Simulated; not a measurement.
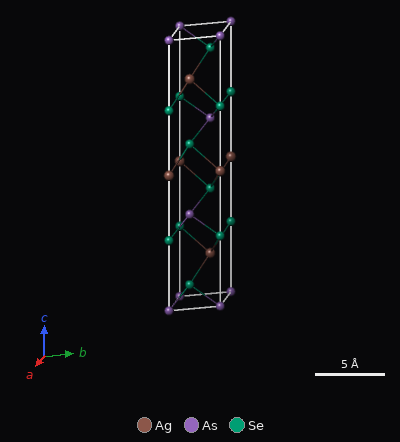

Fig. 1: The input geometry (ball-and-stick view of the cell 3 times as large as that of the calculation, set on its symmetry axes, seen slightly off an axis). Near neighbours in the crystal (not all of them lie inside the picture): Ag has 6 Se at 2.95 Å; As has 6 Se at 2.71 Å; Se has 3 Ag at 2.95 Å and 3 As at 2.71 Å.

**Single-point calculation of AgAsSe$_{2}$**

- system: AgAsSe$_{2}$ (R-3m, 4 atoms in the cell)
- method: DFT PBE, scalar-relativistic, plane waves, PAW; levels and slopes on a dense k mesh at the converged density, no spin polarisation

The structure derives from an entry of the Crystallography Open Database. Figures and captions count atoms from 1; the log counts them from 0 in places.

**Input file**
```yaml
crystal:
  lattice:
    - [1.9575, 1.13016315, 6.792]
    - [-1.9575, 1.13016315, 6.792]
    - [0.0, -2.2603263, 6.792]
  atoms:
    - { symbol: Ag, position: [0.5, 0.5, 0.5] }
    - { symbol: As, position: [0.0, 0.0, 0.0] }
    - { symbol: Se, position: [0.26, 0.26, 0.26] }
    - { symbol: Se, position: [0.74, 0.74, 0.74] }
basis:
  ecutwfc: 420
kpoints:
  mp_grid: { grid: [12, 12, 12] }
hamiltonian:
  xc: pbe
scf:
  occupations: { method: gaussian, width: 0.05 }
output:
  forces: true
  eigenvalues: true
  eigenstates:
    nscf_kmesh: { grid: [18, 18, 18] }
    top_band: c6
    de_dk: true
    localisation: true
  stress: true
checkpoint:
  write: ck
  compress: false
  write_wavefunctions: false
  write_every: 100000
```

Launched with:
```bash
dft run input.yaml --threads 1 --pin off --max-ram 3072MiB --backend cpu --events-out ev --progress --plain --runs-dir out
```

**The program's output**
```
basis.fft_grid_basis auto: the FFT boxes are laid along the combinations [[1, 0, -1], [0, 1, -1], [0, 0, 1]] of the cell's own vectors, 3.915, 3.915 and 7.158 Å long. The dense box has 27×27×48 points. Along the cell's own vectors, as sized, it would have 48×48×48, 3.16 times as many. Of the 12 symmetry operations that the crystal satisfies within crystal.symmetry.tolerance (time reversal apart; of a slab, those that keep its plane) the dense box along the cell's own vectors carries 12, and the one as laid loses 8 of those. basis.fft_grid_basis: typed keeps the cell's own vectors: state it where this run's energies or levels are differenced outside the engine with another run's, or held beside a run that keeps those vectors.
Engine: dft, x86_64-unknown-linux-gnu
Pseudopotentials: kind: paw
Pseudopotential: Ag, paw, valence charge 19, recommended cutoff 420 eV (normal), Ag.paw
Pseudopotential: As, paw, valence charge 15, recommended cutoff 420 eV (normal), As.paw
Pseudopotential: Se, paw, valence charge 16, recommended cutoff 420 eV (normal), Se.paw
Functional definition: PBE
  parameter kappa = 0.804
  parameter beta = 0.06672455060314922
  exchange = pbe_x(kappa = kappa, mu = beta*pi^2/3)
  correlation = pbe_c(beta = beta)
Crystal: 4 atoms, lattice volume = 90.155 Å³
Basis set: ecut = 420 eV, 1763 PW (Γ), FFT grids on a1−a3, a2−a3, a3, exchange–correlation on 54×54×96 points (8 copies of the dense FFT grid, shifted against one another)
Bands: 40, of which v1, the nominal top of the filled ones, is band 33 counted from 1 (32 counted from 0)
Symmetry: 12 space group operations
Space group: R-3m (ITA 166), of the structure as read, at distance tolerance 4.5e-5 Å
k-points: 189 of 1728
Non-local potential: Ag, projectors of the file, l = 0: 3, l = 1: 2, l = 2: 2, l = 3: 1
Non-local potential: As, projectors of the file, l = 0: 2, l = 1: 2, l = 2: 3, l = 3: 1
Non-local potential: Se, projectors of the file, l = 0: 2, l = 1: 2, l = 2: 3, l = 3: 1
PAW form: soft (Blöchl's): semilocal exchange-correlation on the pseudo side does not see the compensation charge
PAW one-centre angular grid: Ag, 590 points (default); XC on 64 Gauss nodes
PAW one-centre angular grid: As, 590 points (default); XC on 64 Gauss nodes
PAW one-centre angular grid: Se, 590 points (default); XC on 64 Gauss nodes
Initial density: superposition of atomic densities (neutral atoms: chi_scale 0, normalization atom), corrected by the library's trained network
Initial wavefunctions: pseudopotential atomic-orbital guess
Functional: x = pbe(κ = 0.804, μ = 0.2195149727645171), c = pbe(β = 0.06672455060314922)
SCF iter   1: F=—  HF=-23385.061770 eV  |F-HF|=—  |Δ(HF+E_count)|=         —  Δρ=1.81e-3  dr2=4.48e-3  ethr=1.77e-3  ⟨swp⟩=6.2  Hψ=26934  notcnv=0  defer=16
preconditioner: auto → Kerker (q_TF=auto, 2.590 Å⁻¹)  [metal: Δε(μ)=0.025 eV  Ē_g=9.451 eV  σ=0.050 eV  W_gap=0.27  n_scr=28 (ndim 8)  ℏωp=20.7 eV  f_vac=0.026  D(μ)=0.22/eV (n_scr^D=0)]
SCF iter   2: F=—  HF=-23385.062518 eV  |F-HF|=—  |Δ(HF+E_count)|=   7.48e-4  Δρ=8.11e-4  dr2=1.16e-3  ethr=6.78e-6  ⟨swp⟩=2.0  Hψ=10885  notcnv=0  defer=72
SCF iter   3: F=—  HF=-23385.062496 eV  |F-HF|=—  |Δ(HF+E_count)|=   2.16e-5  Δρ=3.15e-4  dr2=3.29e-4  ethr=1.76e-6  ⟨swp⟩=1.8  Hψ=7542  notcnv=0  defer=72
SCF iter   4: F=—  HF=-23385.062458 eV  |F-HF|=—  |Δ(HF+E_count)|=   3.84e-5  Δρ=1.09e-4  dr2=3.36e-5  ethr=4.98e-7  ⟨swp⟩=2.0  Hψ=9194  notcnv=0  defer=72
SCF iter   5: F=—  HF=-23385.062476 eV  |F-HF|=—  |Δ(HF+E_count)|=   1.81e-5  Δρ=4.38e-5  dr2=5.87e-6  ethr=5.09e-8  ⟨swp⟩=2.0  Hψ=12622  notcnv=0  defer=72
SCF iter   6: F=—  HF=-23385.062476 eV  |F-HF|=—  |Δ(HF+E_count)|=   1.54e-7  Δρ=2.82e-5  dr2=1.42e-6  ethr=8.89e-9  ⟨swp⟩=2.0  Hψ=12648  notcnv=0  defer=72
SCF iter   7: F=—  HF=-23385.062476 eV  |F-HF|=—  |Δ(HF+E_count)|=   1.73e-7  Δρ=8.45e-6  dr2=1.03e-7  ethr=2.15e-9  ⟨swp⟩=2.0  Hψ=9429  notcnv=0  defer=72
SCF iter   8: F=—  HF=-23385.062476 eV  |F-HF|=—  |Δ(HF+E_count)|=   1.60e-8  Δρ=3.48e-6  dr2=1.84e-8  ethr=1.55e-10  ⟨swp⟩=2.0  Hψ=10772  notcnv=0  defer=72
SCF iter   9: F=—  HF=-23385.062476 eV  |F-HF|=—  |Δ(HF+E_count)|=  8.00e-11  Δρ=1.80e-6  dr2=3.48e-9  ethr=2.78e-11  ⟨swp⟩=2.0  Hψ=10889  notcnv=0  defer=72
SCF iter  10: F=—  HF=-23385.062476 eV  |F-HF|=—  |Δ(HF+E_count)|=  6.00e-10  Δρ=6.51e-7  dr2=5.12e-10  ethr=5.27e-12  ⟨swp⟩=2.0  Hψ=10733  notcnv=0  defer=72
SCF iter  11: F=—  HF=-23385.062476 eV  |F-HF|=—  |Δ(HF+E_count)|=  5.78e-10  Δρ=2.77e-7  dr2=7.01e-11  ethr=1.00e-12  ⟨swp⟩=2.0  Hψ=9449  notcnv=0  defer=72
SCF iter  12: F=—  HF=-23385.062476 eV  |F-HF|=—  |Δ(HF+E_count)|=  8.00e-11  Δρ=1.05e-7  dr2=1.00e-11  ethr=1.00e-12  ⟨swp⟩=1.5  Hψ=7358  notcnv=0  defer=72
SCF iter  13: F=-23385.062476 eV  HF=-23385.062476 eV  |F-HF|=0.00e0  |Δ(HF+E_count)|=    0.00e0  Δρ=2.49e-8  dr2=6.32e-13  ethr=1.00e-12  ⟨swp⟩=8.9  Hψ=35841  notcnv=0
SCF 1 converged in 13 iterations: F = -23385.062476 eV  dr2 = 6.32e-13
  greatest PAW one-centre occupation: 1.000 electrons in one spin orbital (limit 2), on the Ag atom at site 0 (counted from 0), in its partial waves of l = 0
```

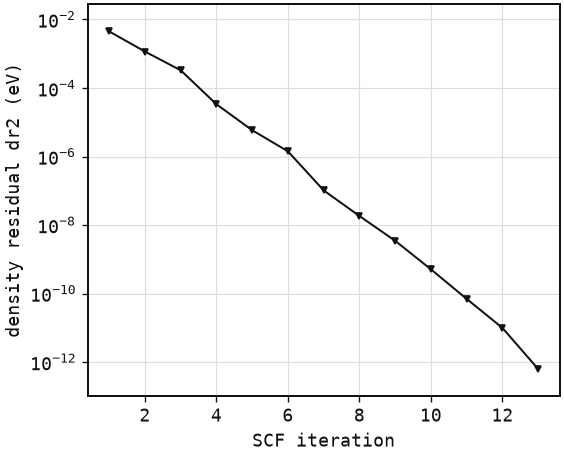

Fig. 2: Convergence of the self-consistent field: density residual dr2 against the SCF iteration. The residual falls at every step.

```
NSCF: frozen V_eff on 580 k-points
SCF converged after 13 iterations
Free energy (F): -23385.062476 eV
Harris-Foulkes:  -23385.062476 eV  (|F-HF|=0.00e0)
Internal energy: -23385.062183 eV  (E = F + TS)
E sigma→0 (E₀):  -23385.062329 eV
Entropy (-TS):   -0.000293 eV (-0.073 meV/atom)
Fermi energy:    10.181441 eV
--- Per-component energies (eV) ---
  E_band       = -1303.174076
  E_kinetic    = 863.866062
  E_local      = -8921.462391  (includes V_loc(G=0)·N_el)
  E_nonlocal   = -1778.518712
  E_hartree    = 4392.353770
  E_xc         = -470.272969
  E_vxc        = -507.338106  (∫ρ·V_xc dr)
  E_paw        = -9561.427319  (= ΣΔE_a)
  E_vpaw       = 255.572432  (= ΣTr[D̂ρ^β])
  E_aug_tail   = -0.000927  (compensation charges beyond the density's cutoff)
  E_ewald      = -7909.599697
  E_smearing   = -0.000293  (= −TS)
  E_closure    = 0.000000  (closes the sum)
  Σ components = -23385.062476   (vs F -23385.062476, Δ=0.00e0)
--- Forces (eV/Å), atoms counted from 1 ---
  atom   1  Ag    -0.00000000     0.00000000    -0.00000000
  atom   2  As     0.00000000     0.00000000    -0.00000000
  atom   3  Se    -0.00000000     0.00000000    -0.61935207
  atom   4  Se     0.00000000    -0.00000000     0.61935207
  max |Σ_I F_I| component: 1.11e-16 eV/Å
--- Stress (GPa, compression-positive) ---
       -0.514527       0.000000      -0.000000
        0.000000      -0.514527      -0.000000
       -0.000000      -0.000000      -0.813026
  P = ⅓ Tr σ = -0.6140 GPa (-6.140 kbar)
--- Band table (eV; the first three rows and the last of 189) ---
  k-point 0: bands = ["-80.8967", "-44.4161", "-44.4040", "-44.4040", "-37.5850", "-37.5850", "-37.5850", "-37.5850", "-37.5819", "-37.5819", "-37.5815", "-37.5815", "-37.5799", "-37.5798", "-26.3354", "-26.3354", "-26.3324", "-26.3319", "-26.3319", "-4.7991", "-2.8476", "1.0359", "6.2056", "6.2056", "6.2254", "6.6740", "6.6740", "7.4099", "7.8211", "7.8211", "8.2228", "9.1897", "9.1897", "10.5577", "11.5907", "11.5907", "13.2443", "17.2805", "17.4187", "17.4187"]
  k-point 1: bands = ["-80.8967", "-44.4160", "-44.4041", "-44.4040", "-37.5850", "-37.5850", "-37.5849", "-37.5849", "-37.5819", "-37.5819", "-37.5815", "-37.5815", "-37.5799", "-37.5798", "-26.3354", "-26.3353", "-26.3324", "-26.3319", "-26.3319", "-4.7297", "-2.8192", "0.9997", "6.0335", "6.1897", "6.1971", "6.6350", "6.6556", "6.8856", "7.7348", "8.1939", "8.3654", "8.8294", "9.1512", "10.9511", "11.4554", "11.7607", "13.7699", "16.6959", "17.2464", "17.4779"]
  k-point 2: bands = ["-80.8967", "-44.4160", "-44.4045", "-44.4041", "-37.5850", "-37.5849", "-37.5849", "-37.5849", "-37.5819", "-37.5819", "-37.5816", "-37.5815", "-37.5799", "-37.5798", "-26.3355", "-26.3350", "-26.3322", "-26.3321", "-26.3319", "-4.5252", "-2.7408", "0.8536", "5.5879", "6.0666", "6.1384", "6.5309", "6.6384", "6.6717", "7.3872", "7.5570", "8.3025", "9.0243", "9.7451", "10.5501", "12.1887", "12.2137", "14.3412", "16.1561", "16.6201", "17.6025"]
  k-point 188: bands = ["-80.8967", "-44.4161", "-44.4040", "-44.4040", "-37.5850", "-37.5850", "-37.5849", "-37.5849", "-37.5819", "-37.5819", "-37.5815", "-37.5815", "-37.5799", "-37.5799", "-26.3354", "-26.3354", "-26.3324", "-26.3319", "-26.3319", "-4.7225", "-3.0561", "1.4157", "5.7837", "6.1885", "6.1885", "6.6729", "6.6729", "7.0513", "8.1205", "8.1205", "8.6820", "8.6820", "8.8422", "10.1546", "12.0378", "12.0378", "14.5619", "15.6641", "17.0121", "17.0121"]
--- Fermi surface from the table of eigenstates, both spin states counted (twice the sheets' area in a run without spin) ---
  How far the three rows differ hints at the mesh's error and does not bound it.
  reading                E - E_F (eV)   area (Å⁻²)  resistivity times mean free path along x, y, z (Ω·m²), under one mean free path over the surface
  by tetrahedra               -0.0126        0.009  2.5533e-12  2.5533e-12  1.7393e-11
  by the states' slopes        0.0073        2.118  1.1439e-14  1.1439e-14  3.0270e-14
  on every second point  not read: on its mesh, or on one of the eight of every second point, the electrons fill whole bands (an insulator's do; a metal wants a denser output.eigenstates.nscf_kmesh)
  Much of the surface is in small pockets or band crossings between mesh points, so any row can be far off (take a denser output.eigenstates.nscf_kmesh).
```

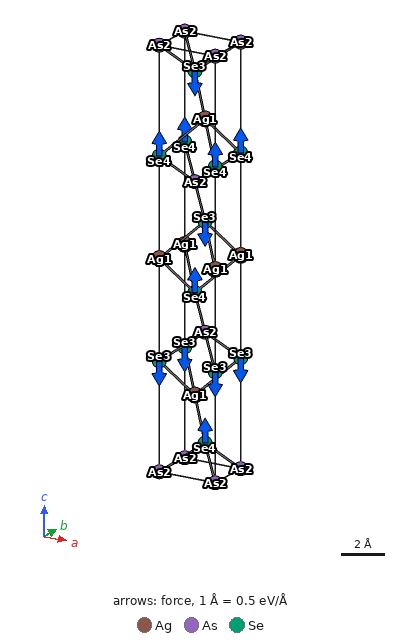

Fig. 3: Forces on the atoms as blue arrows (ball-and-stick view of the cell 3 times as large as that of the calculation, set on its symmetry axes, seen slightly off an axis; atoms are numbered from 1 in the order of the input). The largest act on Se3, Se4 (0.62 eV/Å). The geometry is not a stationary point of this energy.

**Summary**

| quantity | value |
| --- | --- |
| outcome | converged |
| space group (tolerance 0.01 Å) | R-3m (166) |
| electrons treated | 66 |
| free energy | −23385.0625 eV |
| Fermi energy | 10.181 eV |
| pressure | −0.61 GPa |
| largest force (length of the vector) | 0.619 eV/Å |
| hardware | 1 thread of Intel Xeon (Granite Rapids), 12 GiB of memory available, shared host |
| wall time | 72 s |
| peak memory | 1.1 GiB |
